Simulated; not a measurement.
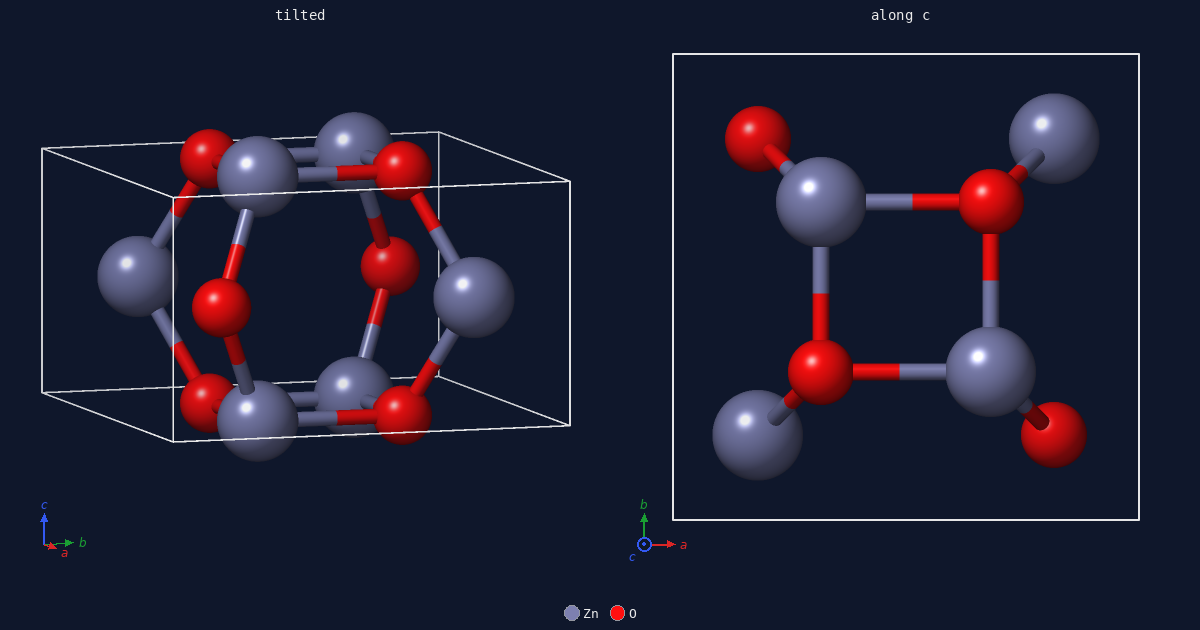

We look at a ball-and-stick model of the crystal slightly off an axis and along the c axis. The lines enclose the conventional unit cell; boundary atoms appear with their images.

ZnO, space group P4_2/mnm (No. 136), a = 5.513 Å, b = 5.513 Å, c = 3.249 Å, α = 90.00°, β = 90.00°, γ = 90.00°. Its origin is a structure listed in the Materials Project. Earlier steps of the study, as a rule a relaxation of our own, may have changed the cell and positions, so they can lie some per cent off the listed ones. A calculation with the program used it as input.

This one geometry was computed with an electronic-structure code (DFT, plane waves, PAW) at four levels of theory: r2SCAN, PBE0, PBE and HSE06. It was relaxed beforehand with r2SCAN.

Q: Which level gives the highest pressure at this volume, and what does that say about its equilibrium volume?

A: Highest: PBE (5.7 GPa), which points to the largest equilibrium volume. Lowest, with the smallest volume: r2SCAN (0.0 GPa). Levels within 0.5 GPa of each other can't be told apart.

Q: How does the band gap change with the level of theory?

A: PBE: a gap of 0.81 eV, direct; r2SCAN: a gap of 1.21 eV, direct; HSE06: a gap of 2.54 eV, direct; PBE0: a gap of 3.23 eV, direct.

Q: Collect the results in a table.

A:
| level | cutoff (eV) | k-mesh of the run's cell | gap (eV) | pressure (GPa) |
| --- | --- | --- | --- | --- |
| r2SCAN | 500 | 6×6×8 | 1.21 | 0.0 |
| PBE0 | 420 | 4×4×4 | 3.23 | 1.4 |
| PBE | 420 | 6×6×8 | 0.81 | 5.7 |
| HSE06 | 420 | 4×4×4 | 2.54 | 1.6 |

Gaps are taken on the k-mesh, the band path or extra points of each run.

Wall-clock times with 8 atoms in the input: PBE band structure, 6.2 s; r2SCAN single point, 15 s; PBE0 single point, 74 s; HSE06 single point, 76 s. They ran on 4 threads of Arm Neoverse V1. Launch command: `dft run input.yaml --threads 4 --pin off --max-ram 5529MiB --backend cpu --events-out ev --progress --plain --runs-dir out`. The times give a sense of scale, and aren't a controlled comparison. The hosts were shared with other jobs. The program was a development build.
